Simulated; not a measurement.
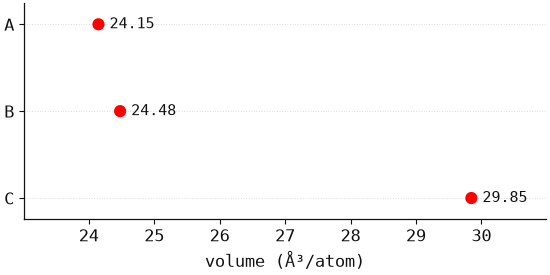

The plot gives the computed volume by functional for Se, space group P3_221 (No. 154). The labels are replaced by letters. In alphabetical order the cases are: PBE; PBE+D3(BJ); PBEsol.

The cell holds 3 atoms.

Computed with an electronic-structure code: volume and cell lengths of one structure relaxed by several density functionals; plane waves with PAW datasets, Γ-centred k mesh. All runs: no spin polarisation.

- occupations: Gaussian
- smearing width: 0.02 eV

The space group named is that of the starting cell.

Question: Which letter stands for which functional?

Answer: A: PBEsol (24.1 Å³/atom); B: PBE+D3(BJ) (24.5 Å³/atom); C: PBE (29.8 Å³/atom).

Keep in mind: a crossing between the sampled k points may be missed.

Run times: 3 of the runs behind this (inputs of 3 atoms) needed 82 s to 5.1 min of wall time each, on 1 to 2 threads of Arm Neoverse N1 (where recorded). Some hosts were shared with other jobs. The program was a development build.
